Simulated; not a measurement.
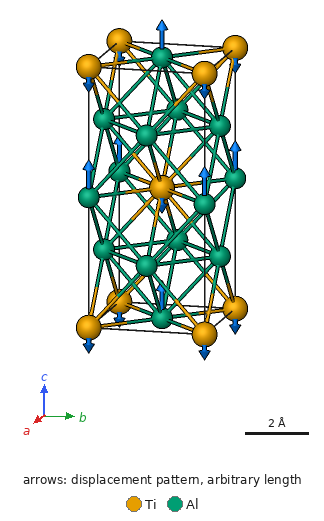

The lowest optical mode of crystalline TiAl3, space group I4/mmm (No. 139), at the zone centre. The blue arrows give the relative displacements of the atoms. Style: ball-and-stick. Shown: the conventional cell (2 times the calculation's cell), slightly off an axis. Lengths and directions refer to the drawn axes.

The calculation used DFT PBE, scalar-relativistic, plane waves, PAW.

Input file:
```yaml
crystal:
  lattice:
    - [-1.9260745779, 1.9260745779, 4.3010183082]
    - [1.9260745779, -1.9260745779, 4.3010183082]
    - [1.9260745779, 1.9260745779, -4.3010183082]
  atoms:
    - { symbol: Ti, position: [0.0, 0.0, 0.0] }
    - { symbol: Al, position: [0.5, 0.5, 0.0] }
    - { symbol: Al, position: [0.75, 0.25, 0.5] }
    - { symbol: Al, position: [0.25, 0.75, 0.5] }
basis:
  ecutwfc: 420
kpoints:
  mp_grid: { grid: [18, 18, 18] }
hamiltonian:
  xc: pbe
scf:
  occupations: { method: fermi_dirac, width: 0.15 }
output:
  eigenvalues: true
phonons:
  method: dfpt
  eigenvectors: true
```

Command:
```bash
dft run input.yaml --threads 1 --pin off --max-ram 2560MiB --backend cpu --events-out ev --progress --plain --runs-dir out
```

The frequencies depend somewhat on the k-mesh and the smearing.

> Is this crystal at a minimum with respect to the drawn distortion?

Yes: this softest mode has a real frequency, and so have all others here. That speaks for this wave vector alone: the rest of the zone isn't judged here. This is the A₂u mode at 195 cm⁻¹, the lowest optical level, infrared-active by symmetry. The Al (4d) atoms hardly move; the Al (2b) sublattice moves against the Ti sublattice, along c; the kinetic energy is shared as Al 66 %, Ti 34 %. In this calculation the crystal has no gap, so free carriers would screen its infrared response.

Timing: the PBE phonon run behind this needed 17 min of wall time on one thread of Intel Xeon at 2.7 GHz, with a peak memory of 2.3 GiB. The host was shared, and the program was a development build.
